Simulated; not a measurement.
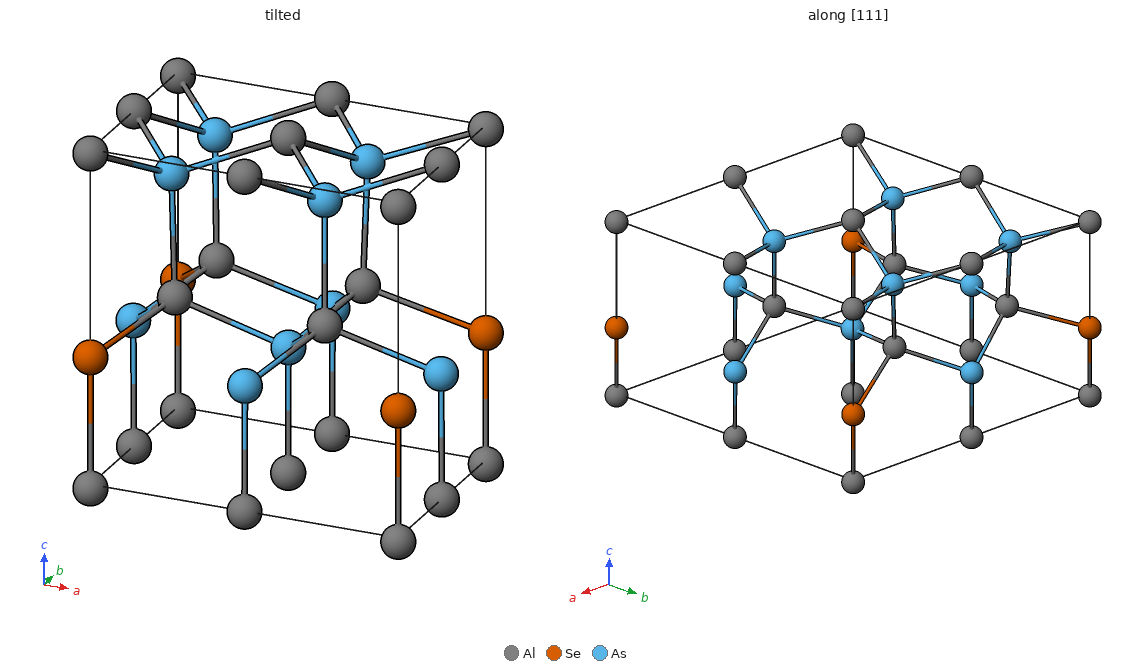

An orthographic ball-and-stick view of the structure, slightly off an axis and along [111]. Lines trace the edges of the conventional unit cell. Cell: a = 8.083 Å, b = 8.083 Å, c = 6.641 Å, α = 90.00°, β = 90.00°, γ = 120.00°.

Explain the picture.

- The formula is Al₈As₇Se.
- The structure has P3m1 (No. 156) symmetry and a primitive hexagonal lattice.
- Content of the cell: 8 Al, 7 As, 1 Se (Z = 1).
- Each Se atom is coordinated by four Al in a tetrahedral arrangement at about 2.6 Å. Each As atom has four Al in a tetrahedral arrangement at about 2.5 Å around it.
- With all contacts inside bonding distance counted, the coordination numbers are Al 4.
- The bonds build a three-dimensional framework.

It goes back to a structure listed in the Materials Project, repeated into a supercell with a point defect put in. The atoms were relaxed in a fixed cell with the program, DFT PBE, scalar-relativistic, plane waves, PAW.

The PBE relaxation behind this (16 atoms in its input) took 27 s on 4 threads of Arm Neoverse V1, with a peak memory of 1.1 GiB. Command: `dft run input.yaml --threads 4 --pin off --max-ram 8192MiB --backend cpu --events-out ev --progress --plain --runs-dir out`. The host was shared, and the program was a development build.
